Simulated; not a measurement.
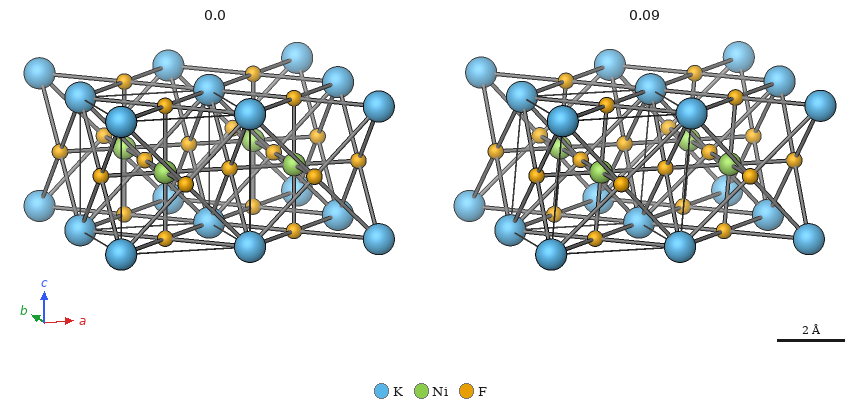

A crystal of KNiF3 (set up in Pm-3m), under shear of c along a (cell held, atoms fixed by symmetry), with energies (extrapolated to zero smearing) counted from the relaxed crystal, which is the row at zero. The picture shows the first and the last member. A ball-and-stick model of the cell of the calculation, repeated 2 × 2 × 1 with one cell outlined, seen slightly off an axis.

Computed with an electronic-structure code: DFT PBE, scalar-relativistic, plane waves, PAW. (plane-wave cutoff 420 eV; k-point mesh 8 × 8 × 8; occupations gaussian; smearing width 0.02 eV; collinear spin)

```
strain  energy (meV/atom)  a (Å)  c (Å)
   0.0               0.00  4.080  4.080
 0.015               0.31  4.080  4.080
  0.03                  ?      ?      ?
 0.045               2.81  4.080  4.084
  0.06               5.00  4.080  4.087
  0.09              11.33  4.080  4.096
```

Estimate the missing row from the others, and compare with the calculation.

A parabola through three neighbouring rows (0.0, 0.015, 0.045) gives, with Lagrange weights, (−0.3333)(0.00) + (1.0000)(0.31) + (0.3333)(2.81) = 1.25 meV/atom. The calculation gives 1.23 meV/atom (a = 4.080 Å, c = 4.082 Å). The estimate is 0.02 meV/atom too high. From the first member to the last: F–K 2.885 → 3.018 Å, F–K 2.885 → 2.758 Å, F–Ni 2.040 → 2.048 Å.

The whole series:

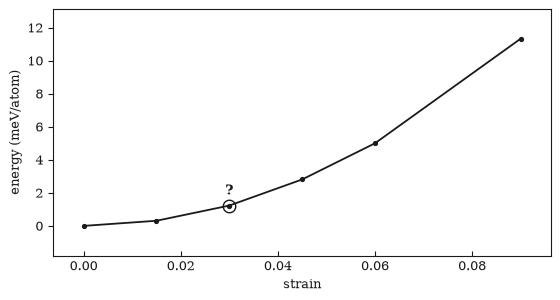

The cells carry a magnetic moment (1.9 to 1.9 μB per cell, summed over the sites, first to last member); only the order that this cell allows was tried.

Timing: 6 of the runs behind this (PBE single point; inputs of 5 atoms) took 9.7 to 56 s of wall time each (median 50 s), on one thread of Intel Xeon 6975P-C (Granite Rapids). Launch command: `dft run input.yaml --threads 1 --pin off --max-ram 2560MiB --backend cpu --events-out ev --progress --plain --runs-dir out`. The hosts were shared, so the times are rough. The program was a development build.
